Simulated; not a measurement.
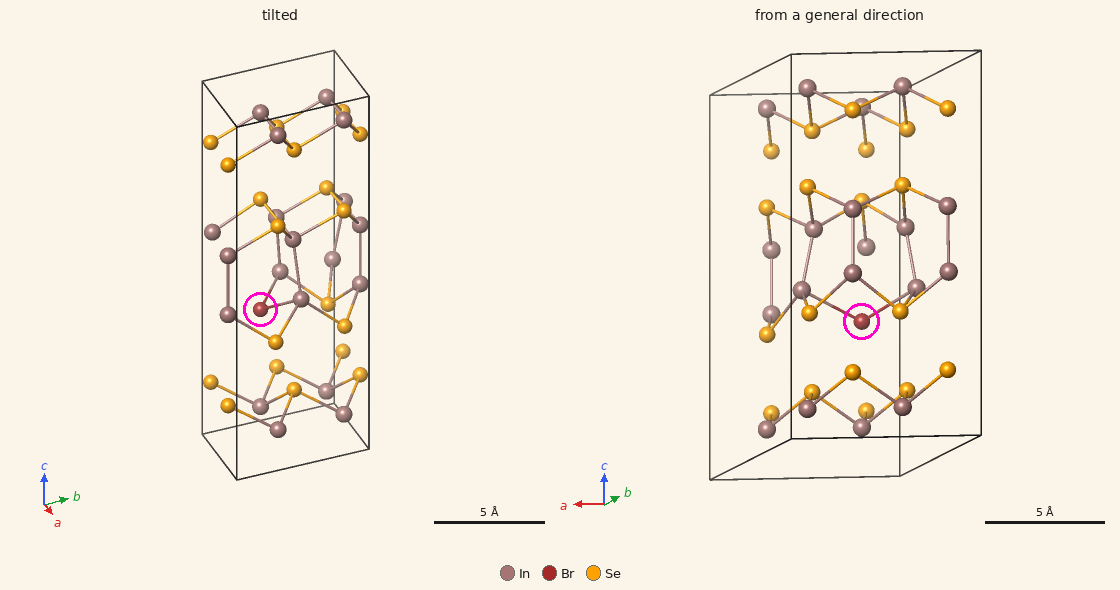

An orthographic ball-and-stick view of the structure, slightly off an axis and from a general direction. The wireframe shows the supercell. The host is InSe, in a cell of 32 sites, and the cell carries a charge of -1. A ring marks the defect's site.

Question: Spot the defect.

Answer: Bromine on a selenium site (a substitutional impurity). It is bonded to three In in a trigonal pyramidal arrangement at about 3.0 Å.

The atoms were relaxed in the host's cell with the program, DFT PBE+D3(BJ), scalar-relativistic, plane waves, PAW.

Run time: the PBE+D3(BJ) relaxation behind this took 4.5 min of wall time on 4 threads of Intel Xeon 6975P-C (Granite Rapids). Shared machine; development build.
